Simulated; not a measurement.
Cell and atoms:

```xyz
3
Lattice="3.1394 0.0000 0.0000 -1.5697 2.7188 0.0000 0.0000 0.0000 17.0617" Properties=species:S:1:pos:R:3 pbc="T T T"
W     0.0000    0.0000    8.5309
Se    0.0000    1.8126   10.2557
Se    0.0000    1.8126    6.8061
```

**What does this file describe?**

Chemical formula WSe2. Counting shared atoms by their share gives 1 W, 2 Se, or 3 atoms. The W atoms are each bonded to six Se in a trigonal prismatic arrangement at 2.50 Å. About every Se there are three W in a trigonal pyramidal arrangement at 2.50 Å. Not all metal-metal contacts are counted. The bonds build WSe2 layers parallel to (001).

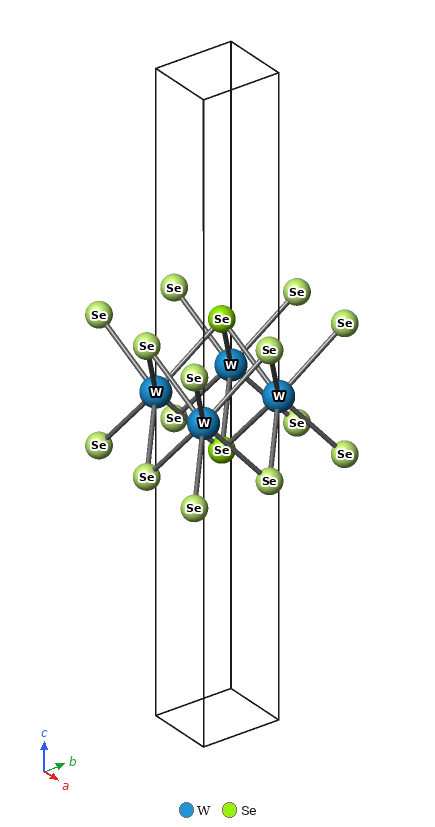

An orthographic ball-and-stick view of the structure, slightly off an axis. The parallelepiped is the simulation cell. Every bond is drawn to its end, so some atoms lie outside the box, in fainter colours.

The structure was taken from a structure listed in the Materials Project. The cell was then strained or its atoms displaced on purpose. It was run through an electronic-structure code as a DFT input.

The run behind this (3 atoms in its input, 2 SCF iterations) took 38 s of wall time on one thread of AMD EPYC 7571, with a peak memory of 0.49 GiB. Command: `dft run input.yaml --threads 1 --pin off --max-ram 2560MiB --backend cpu --events-out ev --progress --plain --runs-dir out`. The host was shared with other jobs. The program was a development build.
